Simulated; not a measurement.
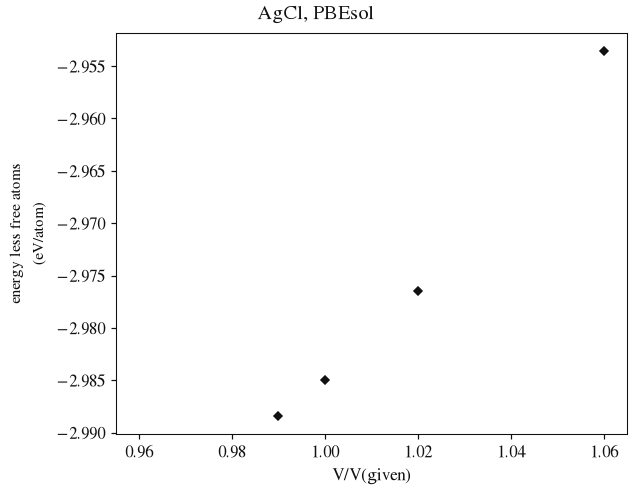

The picture above shows the energy less free atoms against V/V(given) for AgCl, space group Cmcm (No. 63).

Structure:
```xyz
4
Lattice="1.8709 -5.5566 0.0000 1.8709 5.5566 0.0000 0.0000 0.0000 3.9240" Properties=species:S:1:pos:R:3 pbc="T T T"
Ag    1.8709    1.1496    2.9430
Ag    1.8709   -1.1496    0.9810
Cl    1.8709   -4.0613    0.9810
Cl    1.8709    4.0613    2.9430
```

Computed with an electronic-structure code: periodic Kohn-Sham DFT of a crystal at fixed atoms, scaled to the stated factor times the given cell, energy less spherical unpolarised free atoms. Level: PBEsol.

```csv
setting,value
method,all-electron LAPW
relativity,scalar
k mesh,9×9×8
occupations,Fermi–Dirac
smearing width,0.03 eV
basis error target,1 (meV/atom)
nucleus,Gaussian
```

V(given) is 20.40 Å³/atom.

The point at V/V(given) 0.96 is left out of the plot. What does the calculation give there?

```json
{"V/V(given)": "0.96", "energy less free atoms (eV/atom)": "-2.9945"}
```

Limits of the calculation: small gap, it may come from the mesh; the volumes run don't bracket the minimum of the energy, so any equilibrium value is extrapolated; the atomic fractions, and in a volume scan the shape, are frozen while scaling, which makes layered, chain and framework solids too stiff.

Time and hardware: 5 timed runs behind this (inputs of 4 atoms) took 90 s to 1.8 min of wall time each (median 98 s), on one thread of Arm Neoverse V1 or Intel Xeon Platinum 8375C (Ice Lake). Launch command: `dft run input.yaml --threads 1 --pin off --max-ram 6144MiB --backend cpu --events-out ev --progress --plain --runs-dir out`. The hosts were shared with other jobs. The program was a development build.
